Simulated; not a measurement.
# Calculations on Sn₂Ir

**1. Relaxation**

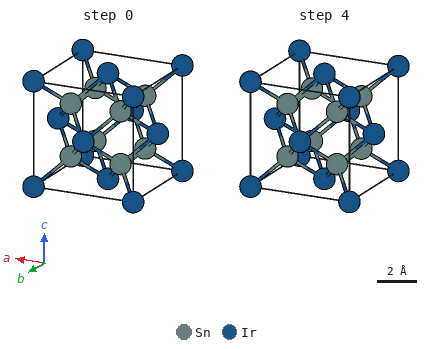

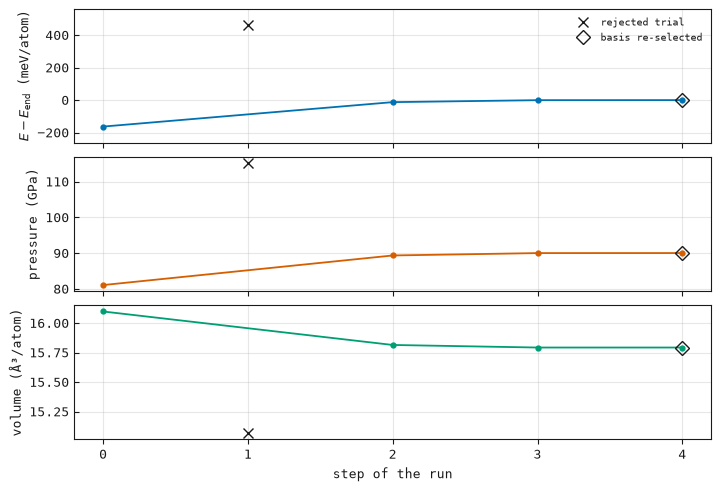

First and last geometry of a relaxation of a crystal of Sn₂Ir (set up in Fm-3m), with the history of the run. A ball-and-stick model of the conventional cell (4 times the calculation's cell), seen from a free direction. Lengths and directions refer to the drawn axes.

Case: relaxed at 90 GPa.

All numbers below come from an electronic-structure code, DFT PBE, scalar-relativistic, plane waves, PAW.

Input file:
```yaml
crystal:
  lattice:
    - [0.0, 2.8903981836, 2.8903981836]
    - [2.8903981836, 0.0, 2.8903981836]
    - [2.8903981836, 2.8903981836, 0.0]
  atoms:
    - { symbol: Sn, position: [0.25, 0.25, 0.25] }
    - { symbol: Sn, position: [0.75, 0.75, 0.75] }
    - { symbol: Ir, position: [0.0, 0.0, 0.0] }
basis:
  ecutwfc: 420
kpoints:
  mp_grid: { grid: [12, 12, 12] }
hamiltonian:
  xc: pbe
scf:
  occupations: { method: gaussian, width: 0.1 }
output:
  forces: true
  stress: true
  eigenvalues: true
relax:
  adjacent_minimum: "off"
  f_tol: 0.008
  max_steps: 50
  cell: { stress_tol: 0.08, p_target: 90.0 }
```

Q: What do the curves and the structures tell?

A: It converged. The atoms keep their places relative to the cell (all moves are under 0.005 Å). Cell: a = b = c 5.781 → 5.744 Å (−0.6 %). Volume −1.9 %. Near-neighbour distances that change, for instance: Sn1–Ir3 2.503 → 2.487 Å. The space group stays Fm-3m (No. 225). After 2 accepted moves (4 points after the start) the energy has risen by 163 meV per atom. With the target pressure of 90 GPa, the enthalpy E + pV changes by −8.6 meV per atom. All forces vanish by symmetry, so only the cell relaxes. The pressure goes from 81.08 to 90.03 GPa. The line search rejected the trial step at point 1 of the run, counted from 0. The SCF was repeated once at an unchanged geometry on a basis and grid sized afresh for the cell, which shifted the energy by 0.4 meV per atom at most. The run took of the order of 27 core-seconds on a shared host.

**2. Relaxation**

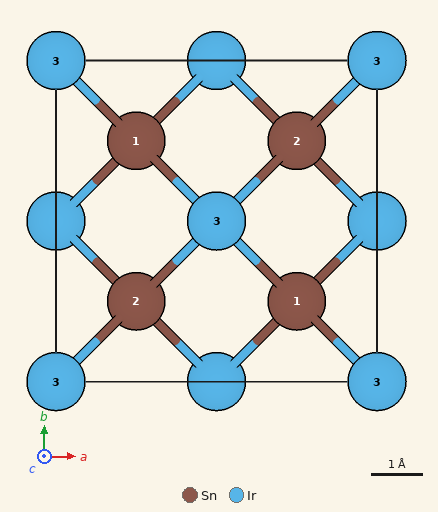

Starting structure of a crystal of Sn$_{2}$Ir (set up in Fm-3m). Style: ball-and-stick. Shown: the conventional cell (4 times the calculation's cell), along the c axis. Lengths and directions refer to the drawn axes.

These are results of DFT PBE, scalar-relativistic, plane waves, PAW, not measurements.

Input
```yaml
crystal:
  lattice:
    - [0.0, 3.169, 3.169]
    - [3.169, 0.0, 3.169]
    - [3.169, 3.169, 0.0]
  atoms:
    - { symbol: Sn, position: [0.25, 0.25, 0.25] }
    - { symbol: Sn, position: [0.75, 0.75, 0.75] }
    - { symbol: Ir, position: [0.0, 0.0, 0.0] }
basis:
  ecutwfc: 420
kpoints:
  mp_grid: { grid: [12, 12, 12] }
hamiltonian:
  xc: pbe
scf:
  occupations: { method: gaussian, width: 0.1 }
output:
  forces: true
  stress: true
  eigenvalues: true
relax:
  adjacent_minimum: "off"
  f_tol: 0.005
  max_steps: 80
  cell: { stress_tol: 0.05 }
```

Question: Where does the relaxation end?

Answer: The atoms keep their places relative to the cell (all moves are under 0.005 Å). The drawn cell changes as follows: a = b = c 6.338 → 6.436 Å (+1.5 %); the volume changes by +4.7 %. Some distances before and after: Sn1–Ir3 2.744 → 2.787 Å. The space group stays Fm-3m (No. 225). Over 2 accepted moves (4 points after the start) the energy falls by 16.7 meV per atom. All forces vanish by symmetry, so only the cell relaxes. Pressure: 5.64 GPa at the start and −0.04 GPa at the end. The line search rejected the trial step at point 1 of the run, counted from 0. The SCF was repeated once at an unchanged geometry on a basis and grid sized afresh for the cell, which shifted the energy by 0.5 meV per atom at most.

Step by step:

| step | E − E(0), meV/atom | pressure, GPa | volume, Å³/atom | note |
| --- | --- | --- | --- | --- |
| 0 | 0.00 | 5.64 | 21.217 |  |
| 1 | 27.86 | -7.07 | 24.023 | rejected |
| 2 | -15.68 | -0.79 | 22.376 |  |
| 3 | -16.18 | -0.02 | 22.217 |  |
| 4 | -16.68 | -0.04 | 22.217 | same geometry, new basis |

After the run, drawn alike:

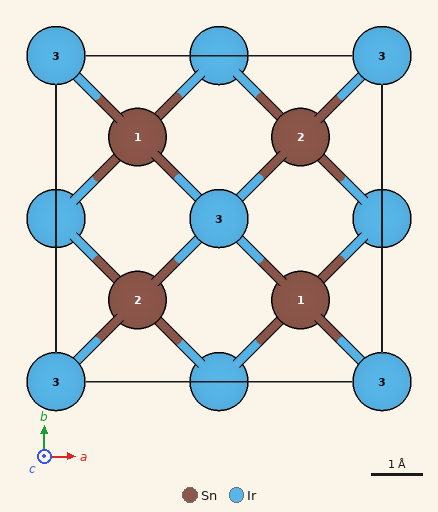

**3. Series**

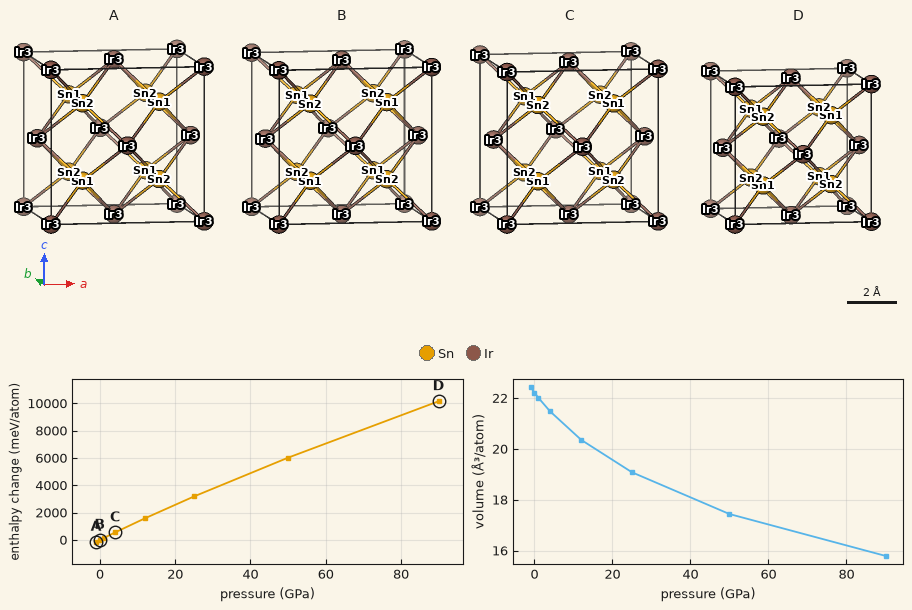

Members of a series of calculations on crystalline Sn2Ir (set up in Fm-3m), marked on the first curve. A ball-and-stick model of the conventional cell (4 times the calculation's cell), seen slightly off an axis. Lengths and directions refer to the drawn axes.

These are results of DFT PBE, scalar-relativistic, plane waves, PAW, not measurements. Settings: plane-wave cutoff 420 eV; k-point mesh 12 × 12 × 12; occupations gaussian; smearing width 0.1 eV; no spin polarisation.

**Describe the series.**

The structure is relaxed at several pressures. A (pressure −1.0 GPa): enthalpy change −139 meV/atom, volume 22.43 Å³ per atom. B (pressure 0.0 GPa): enthalpy change 0.0 meV/atom, volume 22.22 Å³ per atom. C (pressure 4.0 GPa): enthalpy change 545 meV/atom, volume 21.48 Å³ per atom. D (pressure 90.0 GPa): enthalpy change 10156 meV/atom, volume 15.79 Å³ per atom. The rest compares A with D. The drawn cell changes as follows: a = b = c 6.456 → 5.744 Å (−11.0 %); the volume changes by −29.6 %. Some distances before and after: Ir–Sn 2.796 → 2.487 Å.
